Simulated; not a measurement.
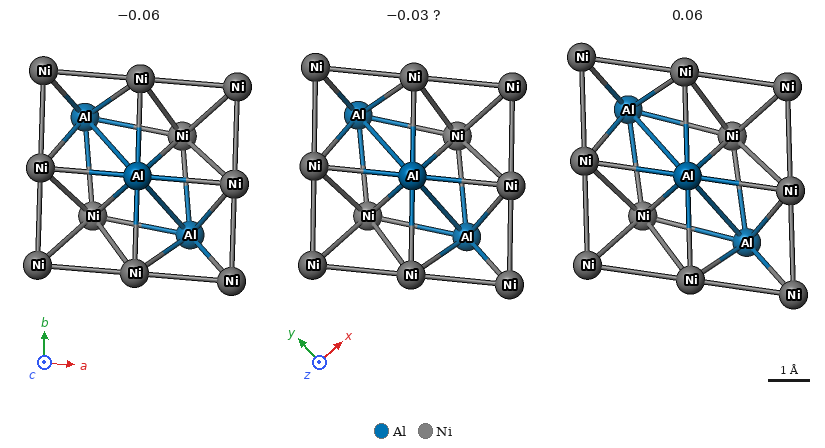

A scan of solid Al$_{3}$Ni$_{5}$ (Cmmm): the cell is strained along y alone, with the atoms kept at their fractional coordinates. x, y and z are the Cartesian axes of the input. A ball-and-stick model of the cell of the calculation, seen along the c axis.

The calculation used DFT PBEsol, scalar-relativistic, plane waves, PAW. Settings: plane-wave cutoff 420 eV; k-point mesh 8 × 8 × 10; occupations gaussian; smearing width 0.15 eV; no spin polarisation. Energies (free energies at the smearing named) are counted from the relaxed crystal.

```
 strain  energy change (meV/atom)
−0.0600                      38.3
−0.0450                      21.1
−0.0300                         ?
−0.0150                       2.3
 0.0000                       0.0
 0.0150                       2.0
 0.0300                       8.1
 0.0450                      17.8
 0.0525                      24.1
 0.0600                      31.1
```

> Estimate the missing energy from the other rows, and compare with the calculation.

A straight line between the two neighbours gives 11.7 meV/atom. A cubic through the four nearest rows (−0.0600, −0.0450, −0.0150, 0.0000) gives, with Lagrange weights, (−0.1667)(38.3) + (0.6667)(21.1) + (0.6667)(2.3) + (−0.1667)(0.0) = 9.2 meV/atom. The calculation gives 9.3 meV/atom, so the cubic is 0.1 meV/atom too low and the straight line 2.4 meV/atom too high, as the curve bends upwards here.

The whole profile:

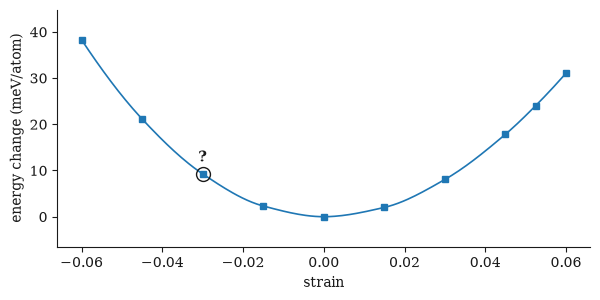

Limits of the set-up: an element that often carries a moment was run without spin polarisation.

Cost: 10 of the runs behind this (PBEsol single point; inputs of 8 atoms) took 39 to 56 s of wall time each (median 44 s), on 2 threads of Intel Xeon at 2.5 GHz (Skylake/Cascade Lake). Launch command: `dft run input.yaml --threads 2 --pin off --max-ram 5120MiB --backend cpu --events-out ev --progress --plain --runs-dir out`. The hosts were shared, so the times are rough. The program was a development build.
